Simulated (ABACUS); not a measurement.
## Single-point calculation at one volume of an equation of state, with input and output: PtS$_{2}$ (part 1 of 2)

PtS$_{2}$ (P-3m1, 3 atoms in the cell), computed with Kohn-Sham DFT of a periodic cell, PBEsol, PseudoDojo NC SR 0.4 PBEsol stringent, no spin polarisation (ABACUS 3.10.1).

The structure derives from an entry of the Crystallography Open Database. It belongs to a series of runs on one base structure; here: volume scaled by 0.94.

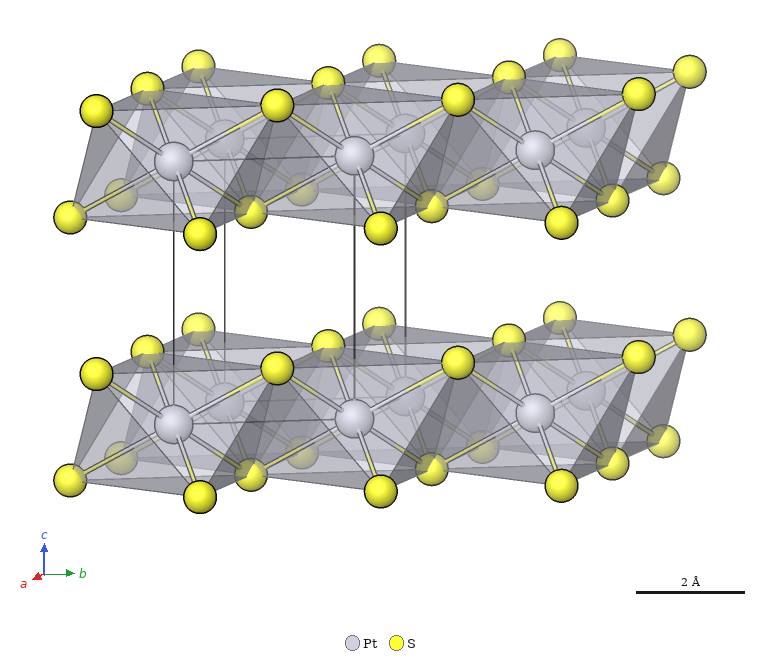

Figure 1. The structure (polyhedral view of the cell of the calculation, repeated 1 × 2 × 1, seen slightly off an axis; polyhedra are completed across the faces of the cell). An atom can appear more than once, as a periodic image.

Key numbers

| quantity | value |
| --- | --- |
| outcome | converged |
| space group (tolerance 0.01 Å) | P-3m1 (164) |
| electrons treated | 30 |
| free energy | −4153.1491 eV |
| Fermi energy | 12.517 eV |
| gap on the k-point mesh | 0.80 eV |
| pressure | 18.19 GPa |
| largest force (length of the vector) | 1.987 eV/Å |
| hardware | 4 threads of Intel Xeon (Granite Rapids), 32 GiB of memory available, shared host |

Spin–orbit coupling is left out, which matters for Pt. The cell is under a pressure of 18.2 GPa at this level, so it is not at its equilibrium volume.

Input
```
INPUT_PARAMETERS
suffix              PtS2
calculation         scf
basis_type          pw
pseudo_dir          ./
symmetry            1
dft_functional      pbesol
ecutwfc             84
pseudo_rcut         7
nspin               1
nbands              19
ks_solver           dav
smearing_method     fd
smearing_sigma      0.00367493
scf_thr             1e-08
scf_nmax            100
mixing_type         broyden
mixing_beta         0.7
cal_force           1
cal_stress          1
kpar                4
```

File STRU
```
ATOMIC_SPECIES
Pt 195.0840 Pt.upf
S 32.0600 S.upf

LATTICE_CONSTANT
1.8897261246

LATTICE_VECTORS
3.4708695004 0.0000000000 0.0000000000
-1.7354347502 3.0058611606 0.0000000000
0.0000000000 0.0000000000 4.9359384846

ATOMIC_POSITIONS
Direct

Pt
0.0
1
0.0000000000 0.0000000000 0.0000000000 1 1 1

S
0.0
2
0.6666666667 0.3333333333 0.7730000000 1 1 1
0.3333333333 0.6666666667 0.2270000000 1 1 1
```

File KPT
```
K_POINTS
0
Gamma
7 7 4 0 0 0
```

Command:
```bash
OMP_NUM_THREADS=1 mpirun -np 4 abacus > log
```

Output
```
ABACUS v3.10.1

               Atomic-orbital Based Ab-initio Computation at UStc

 ------------------------------------------------------------------------------------

 READING GENERAL INFORMATION
                           global_out_dir = OUT.PtS2/
                           global_in_card = INPUT
                               pseudo_dir = ./
                              orbital_dir =
                                    DSIZE = 4
                                    GSIZE = 1

 READING UNITCELL INFORMATION
                                    ntype = 2
                  lattice constant (Bohr) = 1.88973
              lattice constant (Angstrom) = 1

 READING ATOM TYPE 1
                               atom label = Pt
                      L=0, number of zeta = 1
                      L=1, number of zeta = 1
                      L=2, number of zeta = 1
             number of atom for this type = 1

 READING ATOM TYPE 2
                               atom label = S
                      L=0, number of zeta = 1
                      L=1, number of zeta = 1
                      L=2, number of zeta = 1
             number of atom for this type = 2

                        TOTAL ATOM NUMBER = 3
DIRECT COORDINATES
    atom                   x                   y                   z     mag                  vx                  vy                  vz
taud_Pt1            0.0000000000        0.0000000000        0.0000000000  0.0000        0.0000000000        0.0000000000        0.0000000000
taud_S1            0.6666666667        0.3333333333        0.7730000000  0.0000        0.0000000000        0.0000000000        0.0000000000
taud_S2            0.3333333333        0.6666666667        0.2270000000  0.0000        0.0000000000        0.0000000000        0.0000000000

                          Volume (Bohr^3) = 347.515
                             Volume (A^3) = 51.4963

 Lattice vectors: (Cartesian coordinate: in unit of a_0)
             +3.47087                  +0                  +0
             -1.73543            +3.00586                  +0
                   +0                  +0            +4.93594
 Reciprocal vectors: (Cartesian coordinate: in unit of 2 pi/a_0)
            +0.288112           +0.166342                  -0
                   -0           +0.332683                  -0
                   +0                  -0           +0.202596
 The esolver type has been set to : ksdft_pw

                PAO radial cut off (Bohr) = 7

 Read in pseudopotential file is Pt.upf
                     pseudopotential type = NC
          exchange-correlation functional = PBESOL
                 nonlocal core correction = 1
                        valence electrons = 18
                                     lmax = 3
                           number of zeta = 4
                     number of projectors = 8
                           L of projector = 0
                           L of projector = 0
                           L of projector = 1
                           L of projector = 1
                           L of projector = 2
                           L of projector = 2
                           L of projector = 3
                           L of projector = 3
                PAO radial cut off (Bohr) = 7

 Read in pseudopotential file is S.upf
                     pseudopotential type = NC
          exchange-correlation functional = PBESOL
                 nonlocal core correction = 1
                        valence electrons = 6
                                     lmax = 2
                           number of zeta = 2
                     number of projectors = 6
                           L of projector = 0
                           L of projector = 0
                           L of projector = 1
                           L of projector = 1
                           L of projector = 2
                           L of projector = 2
     initial pseudo atomic orbital number = 18

 SETUP THE ELECTRONS NUMBER
            electron number of element Pt = 18
      total electron number of element Pt = 18
             electron number of element S = 6
       total electron number of element S = 12
            AUTOSET number of electrons:  = 30
                           occupied bands = 15
                                   NBANDS = 19
                                   NLOCAL = 27

%%%%%%%%%%%%%%%%%%%%%%%%%%%%%%%%%%%%%%%%%%%%%%%%%%%%%%%%%%%%%%%%%%%%%%%%%%%%%%%%%%%%%%%%%%%%%%%%%%%%%%%%%%
 Warning: the number of valence electrons in pseudopotential > 10 for Pt: [Xe] 4f14 5d9 6s1
 Pseudopotentials with additional electrons can yield (more) accurate outcomes, but may be less efficient.
 If you're confident that your chosen pseudopotential is appropriate, you can safely ignore this warning.
%%%%%%%%%%%%%%%%%%%%%%%%%%%%%%%%%%%%%%%%%%%%%%%%%%%%%%%%%%%%%%%%%%%%%%%%%%%%%%%%%%%%%%%%%%%%%%%%%%%%%%%%%%

 SETUP THE PLANE WAVE BASIS
 energy cutoff for charge/potential (unit:Ry) = 336
            fft grid for charge/potential = [ 40, 40, 60 ]
                        fft grid division = [ 1, 1, 1 ]
        big fft grid for charge/potential = [ 40, 40, 60 ]
                                     nbxx = 96000
                                     nrxx = 96000

 SETUP PLANE WAVES FOR CHARGE/POTENTIAL
                    number of plane waves = 36157
                         number of sticks = 1003

 PARALLEL PW FOR CHARGE/POTENTIAL
     PROC   COLUMNS(POT)             PW
        1           1003          36157
 --------------- sum -------------------
        1           1003          36157
                            number of |g| = 1695
                                  max |g| = 30.3861
                                  min |g| = 0

----------- Double Check Mixing Parameters Begin ------------
mixing_type: broyden
mixing_beta: 0.7
mixing_gg0: 1
mixing_gg0_min: 0.1
mixing_ndim: 8
----------- Double Check Mixing Parameters End ------------

 LATTICE VECTORS: (CARTESIAN COORDINATE: IN UNIT OF A0)
             +3.47087                  +0                  +0
             -1.73543            +3.00586                  +0
                   +0                  +0            +4.93594
                       right hand lattice = 1
                                   NORM_A = 3.47087
                                   NORM_B = 3.47087
                                   NORM_C = 4.93594
                           ALPHA (DEGREE) = 90
                           BETA  (DEGREE) = 90
                           GAMMA (DEGREE) = 120

 The lattice vectors have been changed (STRU_SIMPLE.cif)

(for optimal symmetric configuration:)
                             BRAVAIS TYPE = 4
                     BRAVAIS LATTICE NAME = 04. Hexagonal cell
                                    ibrav = 4
                                    IBRAV = 4
                                  BRAVAIS = HEXAGONAL CELL
                       LATTICE CONSTANT A = 3.47087
                                C/A RATIO = 1.4221
Original cell was already a primitive cell.
                        ROTATION MATRICES = 24
              PURE POINT GROUP OPERATIONS = 12
                   SPACE GROUP OPERATIONS = 12
                                       C2 = 3
                                       C3 = 2
                                       C4 = 0
                                       C6 = 0
                                       S1 = 3
                                       S3 = 0
                                       S4 = 0
                                       S6 = 2
                              POINT GROUP = D_3d
                                       C2 = 3
                                       C3 = 2
                                       C4 = 0
                                       C6 = 0
                                       S1 = 3
                                       S3 = 0
                                       S4 = 0
                                       S6 = 2
               POINT GROUP IN SPACE GROUP = D_3d

 SETUP K-POINTS
                                    nspin = 1
                   Input type of k points = Monkhorst-Pack(Gamma)
                                   nkstot = 196
                       right hand lattice = 1
(for reciprocal lattice: )
                             BRAVAIS TYPE = 4
                     BRAVAIS LATTICE NAME = 04. Hexagonal cell
                                    ibrav = 4
                       right hand lattice = 1
(for k-lattice: )
                             BRAVAIS TYPE = 4
                     BRAVAIS LATTICE NAME = 04. Hexagonal cell
                                    ibrav = 4
                       right hand lattice = 1
                        ROTATION MATRICES = 24
                               nkstot_ibz = 28
K-POINTS REDUCTION ACCORDING TO SYMMETRY
     IBZ    DIRECT_X    DIRECT_Y    DIRECT_Z  WEIGHT  ibz2bz
       1  0.00000000  0.00000000  0.00000000  0.0051       0
       2 -0.14285714  0.14285714  0.00000000  0.0306       1
       3 -0.28571429  0.28571429  0.00000000  0.0306       2
       4 -0.42857143  0.42857143  0.00000000  0.0306       3
       5 -0.14285714  0.28571429  0.00000000  0.0306       8
       6 -0.28571429  0.42857143  0.00000000  0.0612       9
       7  0.42857143  0.42857143  0.00000000  0.0306      10
       8  0.42857143  0.28571429  0.00000000  0.0306      16
       9  0.00000000  0.00000000  0.25000000  0.0102      49
      10 -0.14285714  0.14285714  0.25000000  0.0306      50
      11 -0.28571429  0.28571429  0.25000000  0.0306      51
      12 -0.42857143  0.42857143  0.25000000  0.0306      52
      13  0.42857143 -0.42857143  0.25000000  0.0306      53
      14  0.28571429 -0.28571429  0.25000000  0.0306      54
      15  0.14285714 -0.14285714  0.25000000  0.0306      55
      16 -0.14285714  0.28571429  0.25000000  0.0612      57
      17 -0.28571429  0.42857143  0.25000000  0.0612      58
      18  0.42857143  0.42857143  0.25000000  0.0612      59
      19  0.42857143 -0.28571429  0.25000000  0.0612      60
      20  0.42857143  0.28571429  0.25000000  0.0612      65
      21  0.00000000  0.00000000  0.50000000  0.0051      98
      22 -0.14285714  0.14285714  0.50000000  0.0306      99
      23 -0.28571429  0.28571429  0.50000000  0.0306     100
      24 -0.42857143  0.42857143  0.50000000  0.0306     101
      25 -0.14285714  0.28571429  0.50000000  0.0306     106
      26 -0.28571429  0.42857143  0.50000000  0.0612     107
      27  0.42857143  0.42857143  0.50000000  0.0306     108
      28  0.42857143  0.28571429  0.50000000  0.0306     114

                               nkstot now = 28
[... K-POINTS DIRECT COORDINATES: 28 rows ...]

           k-point number in this process = 7
       minimum distributed K point number = 7
[... stars of the k points ...]

[... K-POINTS CARTESIAN COORDINATES: 7 rows ...]

[... K-POINTS DIRECT COORDINATES: 7 rows ...]

 SETUP PLANE WAVES FOR WAVE FUNCTIONS
     energy cutoff for wavefunc (unit:Ry) = 84
              fft grid for wave functions = [ 40, 40, 60 ]
                    number of plane waves = 5861
                         number of sticks = 301

 PARALLEL PW FOR WAVE FUNCTIONS
     PROC   COLUMNS(POT)             PW
        1            301           5861
 --------------- sum -------------------
        1            301           5861

 SETUP NONLOCAL PSEUDOPOTENTIALS IN PLANE WAVE BASIS
 Pt non-local projectors:
 projector 1 L=0
 projector 2 L=0
 projector 3 L=1
 projector 4 L=1
 projector 5 L=2
 projector 6 L=2
 projector 7 L=3
 projector 8 L=3
 S non-local projectors:
 projector 1 L=0
 projector 2 L=0
 projector 3 L=1
 projector 4 L=1
 projector 5 L=2
 projector 6 L=2
      TOTAL NUMBER OF NONLOCAL PROJECTORS = 68

 Init Non-Local PseudoPotential table :
 Init Non-Local-Pseudopotential done.

                                     npwx = 4551

 Make real space PAO into reciprocal space.
       max mesh points in Pseudopotential = 701
     dq(describe PAO in reciprocal space) = 0.01
                                    max q = 1104

 number of pseudo atomic orbitals for Pt is 4
WARNING: norm of atomic wavefunction # 3 of atomic type Pt is 0.999889, renormalized
WARNING: norm of atomic wavefunction # 4 of atomic type Pt is 0.997658, renormalized

 number of pseudo atomic orbitals for S is 2
WARNING: norm of atomic wavefunction # 1 of atomic type S is 0.999996, renormalized
WARNING: norm of atomic wavefunction # 2 of atomic type S is 0.999702, renormalized

 -------------------------------------------
 SELF-CONSISTENT
 -------------------------------------------
                                 init_chg = atomic

 PW ALGORITHM --------------- ION=   1  ELEC=   1--------------------------------

 Density error is 0.504274530884
                          Error Threshold = 0.01
```
